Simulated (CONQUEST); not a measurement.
**Cu: single-point calculation**

- system: Cu (2 atoms in the cell)
- method: Kohn-Sham DFT of a periodic cell, PBE, PseudoDojo NC PBE, no spin polarisation (CONQUEST 1.3)

The structure derives from an entry of the Crystallography Open Database. It belongs to a series of runs on one base structure; here: atoms of the box moved at random by about 0.05 A.

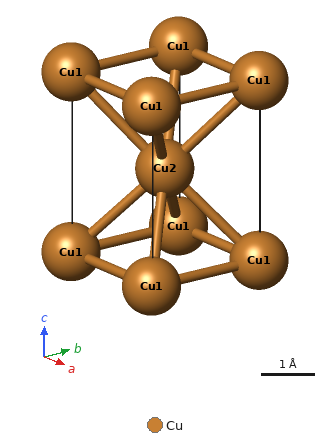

*The input geometry (ball-and-stick view of the cell of the calculation, seen at an oblique angle; atoms are numbered from 1 in the order of the input).*

Near neighbours in the crystal (not all of them lie inside the picture): Cu has 12 Cu at 2.51 to 2.61 Å.

Input:
```
IO.Title Cu
IO.Coordinates coords.dat
IO.FractionalAtomicCoords T
IO.Iprint 2
IO.Iprint_init 1
General.NumberOfSpecies 1
General.PseudopotentialType hamann
AtomMove.TypeOfRun static
AtomMove.FullStress T
Grid.GridCutoff 200
DM.SolutionMethod diagon
Diag.MPMesh T
Diag.GammaCentred T
Diag.MPMeshX 8
Diag.MPMeshY 8
Diag.MPMeshZ 5
Diag.kT 0.00183747
minE.SCTolerance 1e-6
SC.MaxIters 100
IO.AtomChargeOutput T
%block ChemicalSpeciesLabel
1 63.550 Cu
%endblock
```

Run as:
```bash
Conquest
```

Log:
```
Simulation cell dimensions:     4.8305 a0 x     4.8305 a0 x     6.8314 a0

      Atomic coordinates (a0)
         Atom         X         Y         Z  Species
            1    4.8126    4.7937    0.0171        1
            2    2.4478    2.3298    3.3692        1

         Monkhorst-Pack mesh:   8 x   8 x   5 gamma-centred
        This calculation includes non-local pseudopotentials,
         with a maximum core radius of      7.11619042

    Job title: Cu
    Job to be run: static calculation

    Ground state search:
      Support functions represented with PAO basis
      1:1 PAO to SF mapping
      Non-spin-polarised electrons
      Solving for the K matrix using diagonalisation
      Using Fermi-Dirac smearing

    Integration grid size:     32 x   32 x   48

    Integration grid spacing:  0.151 a0 x 0.151 a0 x 0.142 a0

    Number of species:  1
    --------------------------------------------------------
    |   #  mass (au)  Charge (e)  SF Rad (a0)  NSF  Label  |
    --------------------------------------------------------
    |   1     63.550      19.000        7.397   19  Cu     |
    --------------------------------------------------------
          SCF tolerance:                 0.00000100
          SCF iterations:               100

    The functional used will be GGA PBE96

           radial cut-off to be used is taken to be max PAO cut-off radius for this species:    7.116190

           greatest ang. mom. for making density from PAOs:  2
    Minimum blocs/proc is      768. Maximum blocs/proc is      768
    set_atom_dens: In set_atomic_density, electrons :      38.000000000000
 matrix_size & matrix_size_padH =           38          38

    Screened ion int: energy:    -327.648845091467 Ha

    new_SC_potl: Starting.  Tolerance:  0.10000E-05

    PulayMixSC: Starting Pulay mixing, A_up =  0.500 A_dn =  0.500
    PulayMixSC: Spin non-polarised calculation.
          Harris-Foulkes Energy            :      -379.273289307624850 Ha
          GroundState Energy (E-(1/2)TS)   :      -379.273536624064150 Ha
          Free Energy (E-TS)               :      -379.273783940503392 Ha
          DFT Total Energy                 :      -379.048422862776306 Ha
          Total number of electrons        :        38.000000000000355
    PulayMixSC: Pulay iteration     1 residual:              0.73886E-02
          Harris-Foulkes Energy            :      -379.213739692876345 Ha
          GroundState Energy (E-(1/2)TS)   :      -379.213878762693298 Ha
          Free Energy (E-TS)               :      -379.214017832510308 Ha
          DFT Total Energy                 :      -379.174005183236829 Ha
          Total number of electrons        :        38.000010667831653
    PulayMixSC: Pulay iteration     2 residual:              0.31856E-02
          Harris-Foulkes Energy            :      -379.198546356154793 Ha
          GroundState Energy (E-(1/2)TS)   :      -379.198682544384553 Ha
          Free Energy (E-TS)               :      -379.198818732614313 Ha
          DFT Total Energy                 :      -379.198275993869686 Ha
          Total number of electrons        :        38.000014368868129
    PulayMixSC: Pulay iteration     3 residual:              0.37694E-03
          Harris-Foulkes Energy            :      -379.198444707383828 Ha
          GroundState Energy (E-(1/2)TS)   :      -379.198581958620593 Ha
          Free Energy (E-TS)               :      -379.198719209857416 Ha
          DFT Total Energy                 :      -379.198367528079643 Ha
          Total number of electrons        :        38.000019532741057
    PulayMixSC: Pulay iteration     4 residual:              0.13678E-03
          Harris-Foulkes Energy            :      -379.198416906740476 Ha
          GroundState Energy (E-(1/2)TS)   :      -379.198553700520279 Ha
          Free Energy (E-TS)               :      -379.198690494300081 Ha
          DFT Total Energy                 :      -379.198416525865468 Ha
          Total number of electrons        :        38.000021801175180
    PulayMixSC: Pulay iteration     5 residual:              0.95576E-05
          Harris-Foulkes Energy            :      -379.198417002998724 Ha
          GroundState Energy (E-(1/2)TS)   :      -379.198553803894129 Ha
          Free Energy (E-TS)               :      -379.198690604789533 Ha
          DFT Total Energy                 :      -379.198416889329451 Ha
          Total number of electrons        :        38.000021616828661
    PulayMixSC: Pulay iteration     6 residual:              0.53057E-05
          Harris-Foulkes Energy            :      -379.198416721654212 Ha
          GroundState Energy (E-(1/2)TS)   :      -379.198553537507564 Ha
          Free Energy (E-TS)               :      -379.198690353360917 Ha
          DFT Total Energy                 :      -379.198416692406340 Ha
          Total number of electrons        :        38.000021794916904
    PulayMixSC: Pulay iteration     7 residual:              0.25761E-05
          Harris-Foulkes Energy            :      -379.198417093459284 Ha
          GroundState Energy (E-(1/2)TS)   :      -379.198553902995570 Ha
          Free Energy (E-TS)               :      -379.198690712531857 Ha
          DFT Total Energy                 :      -379.198417093448370 Ha
          Total number of electrons        :        38.000021297294204
    PulayMixSC: Pulay iteration     8 residual:              0.53883E-07
    PulayMixSC: Reached SCF tolerance of  0.53883E-07 after      8 iterations
      | Number of electrons      =        38.000021
      |* band energy as 2Tr[K.H] =       -56.858226573106137 Ha
      |  screened ion-ion energy =      -327.648845091466512 Ha
      |  Ha correction           =         3.739376947652600 Ha
      |  XC correction           =         1.569277624211044 Ha
      | GS Energy as E-(1/2)TS   =      -379.198553902995570 Ha
      | Free Energy as E-TS      =      -379.198690712531857 Ha
      |* Harris-Foulkes energy   =      -379.198417093459284 Ha
      |* DFT total energy        =      -379.198417093448370 Ha
      |  estimated accuracy      =        -0.000000000010914 Ha

    force: Forces on atoms (Ha/a0)
    force:  Atom   X              Y              Z
    force:     1   0.0019383814  -0.0014662893  -0.0047072045
    force:     2  -0.0017458166   0.0017087574   0.0045902132

    force: Maximum force :        0.00470720(Ha/a0) on atom         1 in z direction
    force: Force Residual:        0.00524895 Ha/a0
    force: Total stress:         -2.60064912    -0.20169893     0.11061229 GPa
                            -0.20169893    -2.61333120    -0.10695407
                             0.11061229    -0.10695407    -0.99070277
    force: Average pressure:      2.06822770 GPa

    force: Finished force
    get_E_and_F: Change in energy during last step of electronic optimisation: -0.37181E-06

    BIBLIOGRAPHY: Please consider citing the following references in the conquest.bib file

    CONQUEST:         Bowler2002pt, Miyazaki2004, Nakata2020
    Basis:            Bowler2019
    DM:               Bowler:2006xr
    Pseudopotentials: Hamann2013, Bowler2019
    XC functional:    Perdew1996
```

File coords.dat:
```
    4.8305009387     0.0000000000     0.0000000000
    0.0000000000     4.8305009387     0.0000000000
    0.0000000000     0.0000000000     6.8313599405
2
 -0.0036970000  -0.0076110000   0.0025050000 1 T T T
  0.5067450000   0.4823110000   0.4931980000 1 T T T
```

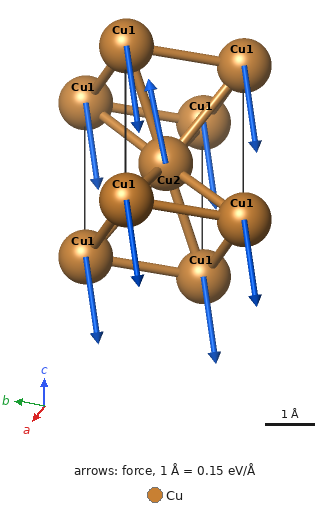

*Forces on the atoms as blue arrows (ball-and-stick view of the cell of the calculation, seen at an oblique angle; atoms are numbered from 1 in the order of the input).*

The largest act on Cu1, Cu2 (0.27 eV/Å). The geometry is not a stationary point of this energy.

Key numbers:

| quantity | value |
| --- | --- |
| outcome | converged |
| space group (tolerance 0.01 Å) | C2/m (12) |
| electrons treated | 38 |
| free energy | −10318.5220 eV |
| Fermi energy | −4.811 eV |
| gap on the k-point mesh | none (metallic) |
| pressure | 2.07 GPa |
| largest force (length of the vector) | 0.272 eV/Å |
| hardware | 1 thread of AMD EPYC (Zen 5), 16 GiB of memory available, shared host |
| wall time | 57 s |
| peak memory | 0.77 GiB |
